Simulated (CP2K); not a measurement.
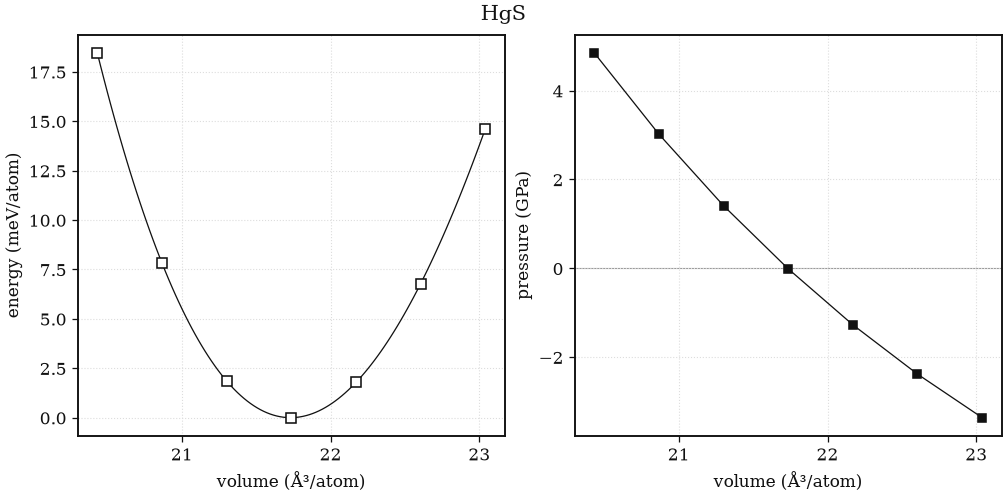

The figure shows the energy and pressure against volume for HgS, space group Fm-3m (No. 225).

Starting cell:
```yaml
crystal:
  lattice:
    - [3.94674, 0.00000, 0.00000]
    - [1.97337, 3.41798, 0.00000]
    - [1.97337, 1.13933, 3.22250]
  atoms:
    - { symbol: Hg, position: [0.00000, 0.00000, 0.00000] }
    - { symbol: S, position: [0.50000, 0.50000, 0.50000] }
```

How it was computed, with CP2K 2026.2: DFT in Gaussian orbitals with a plane-wave density, no spin polarisation; energies at scaled volumes of the given cell, shape and fractions fixed, counted from the fit's minimum, third-order Birch-Murnaghan fit. Level: PBE.

- k mesh: 8×8×8
- occupations: Fermi–Dirac
- smearing width: 0.05 eV
- potentials: GTH PBE with UZH TZVP basis
- density cutoff: 6123 eV
- program settings: ngrids 4, basis sets Hg TZVP-MOLOPT-PBE-GTH-q12, basis sets S TZVP-MOLOPT-PBE-GTH-q6, cutoff ry 450 Ry, rel cutoff ry 60 Ry

What equilibrium volume and bulk modulus follow from the curve?

A third-order Birch–Murnaghan fit gives V0 = 21.73 Å³/atom, B0 = 67 GPa and B′ = 5.2.

Read off the course of the pressure.

It falls from 4.85 GPa at volume 20.43 Å³/atom to −3.36 GPa at 23.04 Å³/atom, and changes sign near 21.73 Å³/atom.

Limits of the calculation: spin-orbit coupling left out, heavy elements.

Run time: the PBE equation of state behind this (2 atoms in its input) took 4.5 min of wall time on one thread of Arm Neoverse V1. The host was shared with other jobs, which can slow a run.
